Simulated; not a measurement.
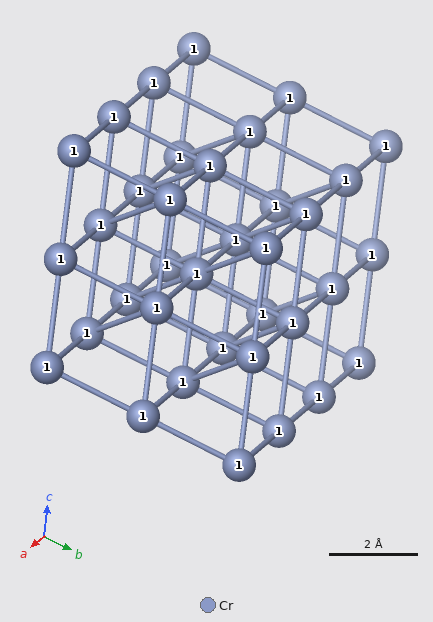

The structure (ball-and-stick view of the cell of the calculation, repeated 3 × 2 × 2, seen slightly off an axis; atoms are numbered from 1 in the order of the input). Near neighbours in the crystal (not all of them lie inside the picture): Cr has 8 Cr at 2.48 Å.

**Field-gradient calculation, with input and output: Cr**

Cr (I4/mmm, 1 atom in the cell), computed with DFT, PBE, all-electron PAW with datasets made for the crystal, scalar-relativistic, spin-polarised.

The structure derives from an entry of the Crystallography Open Database. It belongs to a series of runs on one base structure; here: equal xx and yy strain of -1 %, crystal datasets. Figures and captions count atoms from 1; the log counts them from 0 in places.

Output
```
hamiltonian.pseudopotentials.datasets: crystal makes datasets for this crystal and solves the spheres of its atoms anew in each pass: cutoff 320.0 eV, the density's 1280.0 eV; recipe fef6e31964d2.33, for an error of 0.50 meV an atom under PBE, 0.5 meV for the cell; an energy difference from a run of another recipe may be off by several times the error for the cell, under r2SCAN by more, where some 0.1 meV an atom stays at smaller errors; Cr in spheres of 1.238 Å, 14 of its electrons in bands
Engine: dft, x86_64-unknown-linux-gnu
Pseudopotentials: kind: all_electron
Pseudopotential: Cr, paw, valence charge 14, recommended cutoff 320 eV (normal), crystal/all_electron/pbe/scalar/gaussian/Cr, Koelling and Harmon's equation, gaussian nucleus
Functional definition: PBE
  parameter kappa = 0.804
  parameter beta = 0.06672455060314922
  exchange = pbe_x(kappa = kappa, mu = beta*pi^2/3)
  correlation = pbe_c(beta = beta)
a search for the magnetic state begins, with frozen cores and fixed partial waves. It gives no result and prints no iterations
the search for the magnetic state of this step took 9 SCF iterations with frozen cores. It stayed in its first state, in which the spheres begin
Crystal: 1 atoms, lattice volume = 11.754 Å³
Basis set: ecut = 320 eV, 141 PW (Γ), exchange–correlation on 30×30×30 points (8 copies of the dense FFT grid, shifted against one another)
Bands: 13, of which v1, the nominal top of the filled ones, is band 7 counted from 1 (6 counted from 0)
Symmetry: 16 space group operations
Space group: I4/mmm (ITA 139), of the structure as read, at distance tolerance 2.3e-5 Å
Magnetic group: BNS 139.531 (UNI 1191), of the structure as read, at distance tolerance 2.3e-5 Å
k-points: 480 of 5832
Non-local potential: Cr, projectors of the file, l = 0: 2, l = 1: 2, l = 2: 2
PAW form: soft (Blöchl's): semilocal exchange-correlation on the pseudo side does not see the compensation charge
PAW one-centre angular grid: Cr, 590 points (default); XC on its mesh's 1909 points in the sphere
Initial density: read from a saved state, or passed on in memory by an earlier SCF of this step, an earlier step, the calling program or the single point that the run made first
Starting moments: Σ|m| = 3 μB on 1 of 1 site; this step starts from the density that it was given
Initial wavefunctions: pseudopotential atomic-orbital guess
Functional: x = pbe(κ = 0.804, μ = 0.2195149727645171), c = pbe(β = 0.06672455060314922)
iter 1 solved again at ethr=1.31e-4 eV; its pass at ethr=1.00e-1 eV (dr2=1.83e-2 eV) is discarded
SCF iter   1: F=—  HF=-28595.826433 eV  |F-HF|=—  |Δ(HF+E_count)|=         —  Δρ=1.12e-2 (↑1.12e-2 ↓1.12e-2)  dr2=2.03e-2  dr2_m=5.93e-13  M=-0.000 μB ∫|m|=0.000 μB  β_m=0.30  ethr=1.31e-4  ⟨swp⟩=3.2  Hψ=72056  notcnv=0
preconditioner: auto → none  [metal: Δε(μ)=0.018 eV  Ē_g=11.643 eV  σ=0.080 eV  W_gap=0.06  n_scr=0 (ndim 8)  ℏωp=26.5 eV  f_vac=0.000  D(μ)=0.79/eV (n_scr^D=12)]
SCF iter   2: F=—  HF=-28595.805406 eV  |F-HF|=—  |Δ(HF+E_count)|=   2.10e-2  Δρ=9.40e-3 (↑9.40e-3 ↓9.40e-3)  dr2=1.75e-2  dr2_m=3.69e-13  M=-0.000 μB ∫|m|=0.000 μB  β_m=0.54  ethr=1.31e-4  ⟨swp⟩=2.0  Hψ=21688  notcnv=0  defer=2
SCF iter   3: F=—  HF=-28595.796135 eV  |F-HF|=—  |Δ(HF+E_count)|=   9.27e-3  Δρ=3.78e-3 (↑3.78e-3 ↓3.78e-3)  dr2=5.93e-3  dr2_m=5.78e-14  M=-0.000 μB ∫|m|=0.000 μB  β_m=0.44  ethr=1.25e-4  ⟨swp⟩=2.2  Hψ=23052  notcnv=0  defer=2
iter 4 solved again at ethr=5.66e-7 eV; its pass at ethr=4.23e-5 eV (dr2=7.92e-5 eV) is discarded
SCF iter   4: F=—  HF=-28595.794761 eV  |F-HF|=—  |Δ(HF+E_count)|=   1.37e-3  Δρ=6.05e-4 (↑6.05e-4 ↓6.05e-4)  dr2=7.85e-5  dr2_m=3.42e-14  M=-0.000 μB ∫|m|=0.000 μB  β_m=0.44  ethr=5.66e-7  ⟨swp⟩=2.0  Hψ=49024  notcnv=0  defer=2
SCF iter   5: F=—  HF=-28595.794820 eV  |F-HF|=—  |Δ(HF+E_count)|=   5.87e-5  Δρ=3.68e-4 (↑3.68e-4 ↓3.68e-4)  dr2=2.56e-5  dr2_m=1.85e-14  M=-0.000 μB ∫|m|=0.000 μB  β_m=0.72  ethr=5.61e-7  ⟨swp⟩=2.0  Hψ=19666  notcnv=0
SCF iter   6: F=—  HF=-28595.794856 eV  |F-HF|=—  |Δ(HF+E_count)|=   3.60e-5  Δρ=2.16e-5 (↑2.16e-5 ↓2.16e-5)  dr2=1.65e-7  dr2_m=1.23e-15  M=-0.000 μB ∫|m|=0.000 μB  β_m=0.86  ethr=1.83e-7  ⟨swp⟩=2.1  Hψ=19750  notcnv=0
SCF iter   7: F=-28595.794856 eV  HF=-28595.794856 eV  |F-HF|=8.19e-10  |Δ(HF+E_count)|=   1.04e-8  Δρ=2.99e-6 (↑2.99e-6 ↓2.99e-6)  dr2=3.35e-9  dr2_m=1.72e-16  M=-0.000 μB ∫|m|=0.000 μB  ethr=1.18e-9  ⟨swp⟩=3.0  Hψ=22056  notcnv=0
WARN: the starting moments were not kept: the SCF closed with an absolute magnetisation of 9.1e-9 μB, where they sum to 3 μB in size (1 site). That is at most 0.1 of that sum. Measured as dr2_m measures the in/out step, that magnetisation stands 7.8e-17 eV from none, at or under the dr2_threshold of 3.1e-8 eV: it is no larger than a step whose dr2_m would equal this threshold. The system may hold no moment; this SCF shows only that its start led to no more than that. This SCF took its magnetisation from a saved state (the deck's checkpoint.read, a session's seed or a resume), or from the single point or search that the run made first, and not from the starting moments. Where the run's atoms have moved since that state, how it is taken is a key of its own (checkpoint.density_extrapolation: follow_atoms, where typed, takes the whole of its magnetisation to them with its atoms, but for some exceptions; the density_extrapolation keyword of a session's seed is the same key). To be rid of a resumed run's state, run its deck in a fresh run directory. To be rid of the state of a single point that the run made first, give starting moments in the input or, where a deck that gives them still makes one, type scf.lower_state_search: off. To try another start, run it without that state. A second SCF, from the converged charge density, with the starting moments and any scf.initial_density.shell_occupations laid on it anew, would have followed, and was not run: the deck does not ask for one (magnetization.retry_lost_moments is false, the default). To let it run, set magnetization.retry_lost_moments: true and run the deck again, where that key's refused combinations let it; where memory then withholds it, that run's warning says so.
SCF 1 converged in 7 iterations: F = -28595.794855 eV  dr2 = 3.35e-9
  Residual-converged pass: ⟨swp⟩=3.1  Hψ=23480  notcnv=0  max |occ|·‖R‖ = 3.7e-6 eV (tolerance 3.7e-6 eV)  dr2=3.32e-9  dr2_m=1.73e-16  dr2_onsite=2.07e-9  max |Δocc| = 1.4e-10
  greatest PAW one-centre occupation: 1.003 electrons in one spin orbital (limit 2), on the Cr atom at site 0 (counted from 0), in its partial waves of l = 1
SCF converged after 7 iterations
Magnetization: -0.0000 μB (7.0000 up, 7.0000 down)
Absolute magnetization: 0.0000 μB (∫|ρ↑−ρ↓|)
Spin contamination: -0.0672 ħ² per cell (⟨S²⟩ above its minimum at these occupations)
Per-site moments (μB) at R_I (Å): [(-7.438221194450106e-9, 1.0233747125200818)]
Free energy (F): -28595.794855 eV
Harris-Foulkes:  -28595.794855 eV  (|F-HF|=8.19e-10)
Internal energy: -28595.778080 eV  (E = F + TS)
E sigma→0 (E₀):  -28595.786468 eV
Entropy (-TS):   -0.016775 eV (-16.775 meV/atom)
Past the cutoff: the bands carry plane waves up to 1.75 times it, of which those up to 1.5 times it add -0.000665 eV an atom, each by itself; the spheres take 0.000166 eV an atom off the energy for waves past 1.75 times it
By the cutoff:   a pressure is off by up to 0.007 GPa (1.2 times the spheres' own share and the shells' term, over an atom's volume, and 0.004 GPa: a bound that held against runs at twice the plane waves)
Past the cutoffs: a stress includes 0.0007 GPa for waves and charges beyond them, in addition to the slope of what the spheres take
In the spheres:  the bands' charges fall short by 4.5e-8 e at most (sound up to 1e-3)
Fermi energy:    19.583474 eV
--- Per-component energies (eV) ---
  E_band       = -142.459957
  E_kinetic    = 157.922033
  E_local      = -823.182080  (includes V_loc(G=0)·N_el)
  E_nonlocal   = -107.380163
  E_hartree    = 444.863275
  E_xc         = -55.732455
  E_vxc        = -72.733115  (∫ρ·V_xc dr)
  E_paw        = -29102.335541  (= ΣΔE_a)
  E_vpaw       = -2869.615111  (= ΣTr[D̂ρ^β])
  E_ewald      = -1792.737516
  E_smearing   = -0.016775  (= −TS)
  E_closure    = 2682.804367  (closes the sum)
  Σ components = -28595.794855   (vs F -28595.794855, Δ=0.00e0)
  The terms above E_closure are by the made datasets' own strengths, without shells solved beside the bands.
--- Forces (eV/Å), atoms counted from 1 ---
  atom   1  Cr     0.00000000     0.00000000     0.00000000
  max |Σ_I F_I| component: 5.55e-32 eV/Å
--- Stress (GPa, compression-positive) ---
       -3.200271      -0.000000      -0.000000
       -0.000000      -3.200271      -0.000000
       -0.000000       0.000000      -6.454181
  P = ⅓ Tr σ = -4.2849 GPa (-42.849 kbar)
--- PAW observables at the nuclei: V_zz in 10²¹ V/m², potentials from the cell's mean, atoms counted from 1 ---
  atom   1  Cr V_zz =    +0.220667   η = 0.0000   by run symmetry: allowed
            electrostatic potential = -2866.639166 V   contact ρ = 76391.619856 e/Å³   contact ρ_s (e/Å³): all electrons +0.000000, valence -0.000000
--- Band table (eV; the first three rows and the last of 960) ---
  k-point 0 ↑: bands = ["-52.3326", "-23.1275", "-23.1234", "-23.1234", "11.7375", "18.6606", "18.6606", "18.7417", "20.6650", "20.7503", "41.5679"]
  k-point 1 ↑: bands = ["-52.3268", "-23.1508", "-23.1362", "-23.1237", "11.8721", "18.6075", "18.7317", "18.7515", "20.6705", "20.6921", "41.4310"]
  k-point 2 ↑: bands = ["-52.3100", "-23.2292", "-23.1609", "-23.1245", "12.2647", "18.4571", "18.6868", "19.0181", "20.5563", "20.6883", "40.4441"]
  k-point 479 ↓: bands = ["-52.0028", "-23.7409", "-23.7194", "-23.7194", "15.3334", "15.3646", "21.9693", "21.9876", "21.9876", "29.7356", "30.1016"]
```

The run was set up as follows.

The input
```yaml
crystal:
  lattice:
    - [-1.4275305, 1.4275305, 1.44195]
    - [1.4275305, -1.4275305, 1.44195]
    - [1.4275305, 1.4275305, -1.44195]
  atoms:
    - { symbol: Cr, position: [0.0, 0.0, 0.0], spin: 3.0 }
magnetization:
  spin_polarized: true
kpoints:
  mp_grid: { grid: [18, 18, 18] }
scf:
  occupations: { method: fermi_dirac, width: 0.08 }
hamiltonian:
  xc: pbe
  pseudopotentials: { kind: all_electron, datasets: crystal }
output:
  forces: true
  stress: true
  eigenvalues: true
  efg: { contact_densities: true }
```

Launched with:
```bash
dft run input.yaml --threads 1 --pin off --max-ram 3072MiB --backend cpu --events-out ev --progress --plain --runs-dir out
```

Summary

```csv
quantity,value
outcome,converged
space group (tolerance 0.01 Å),I4/mmm (139)
electrons in bands,14
free energy,−28595.7949 eV
Fermi energy,19.583 eV
net moment of the cell,0.00 μB
integrated absolute moment,0.00 μB
pressure,−4.28 GPa
field gradient V_zz (10²¹ V/m²),Cr 0.22
largest force (length of the vector),under 0.001 eV/Å
hardware,"1 thread of Intel Xeon (Sapphire Rapids), 64 GiB of memory available, shared host"
wall time,44 s
peak memory,0.88 GiB
```

Remarks

The program warns: starting moments were lost or changed.
